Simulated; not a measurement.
Read the following structure.

```
Mo S
1.0
     3.14118    0.00000    0.00000
    -1.57059    2.72035    0.00000
     0.00000    0.00000    6.12471
Mo S
1 2
Cartesian
  0.0000 0.0000 0.0000
  0.0000 1.8136 4.5388
  1.5706 0.9068 1.5859
```

Characterise the structure given above.

Its composition is MoS$_{2}$. The structure has P-3m1 (No. 164) symmetry and a primitive hexagonal lattice. Structure type: cadmium iodide (CdI₂, 1T) type. The cell comprises 1 formula unit: 1 Mo, 2 S. The polyhedra are MoS6 octahedra; they share edges. The Mo atoms are each bonded to six S in a distorted octahedral arrangement at 2.41 Å. S is coordinated by three Mo in a trigonal pyramidal arrangement at 2.41 Å. Some metal-metal contacts may not be counted. The contacts within bonding distance build MoS2 layers parallel to (001).

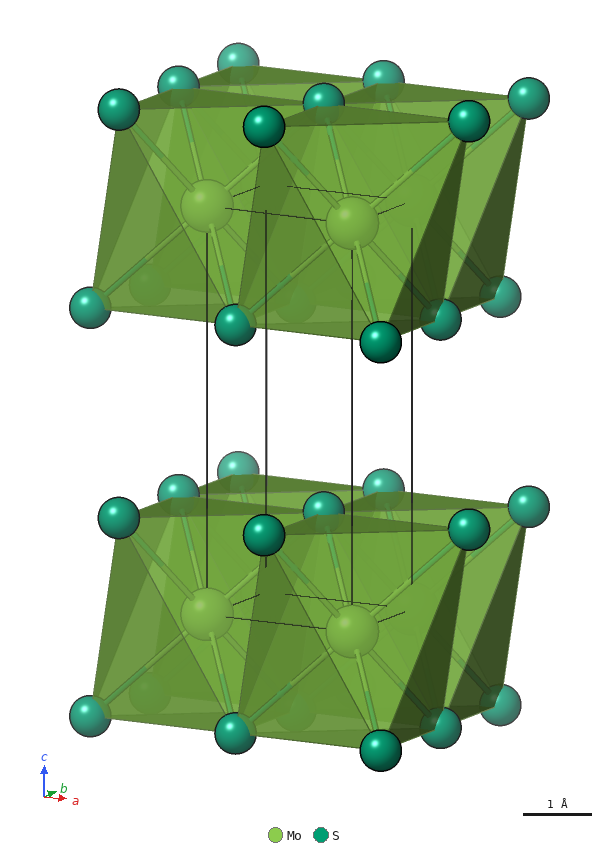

Crystal structure, polyhedral style, seen slightly off an axis. Lines trace the edges of the conventional unit cell. Some neighbours outside the box are added.

Starting structure: a structure listed in the Materials Project. Earlier steps of the study may have refined or changed the cell and positions. A calculation with the program used it as input.

The PBEsol single point behind this (12 atoms in its input) took 2.4 min (wall time) on one thread of Arm Neoverse V1, with a peak memory of 1.2 GiB. The command was `dft run input.yaml --threads 1 --pin off --max-ram 2560MiB --backend cpu --events-out ev --progress --plain --runs-dir out`. The host was shared with other jobs. The program was a development build.
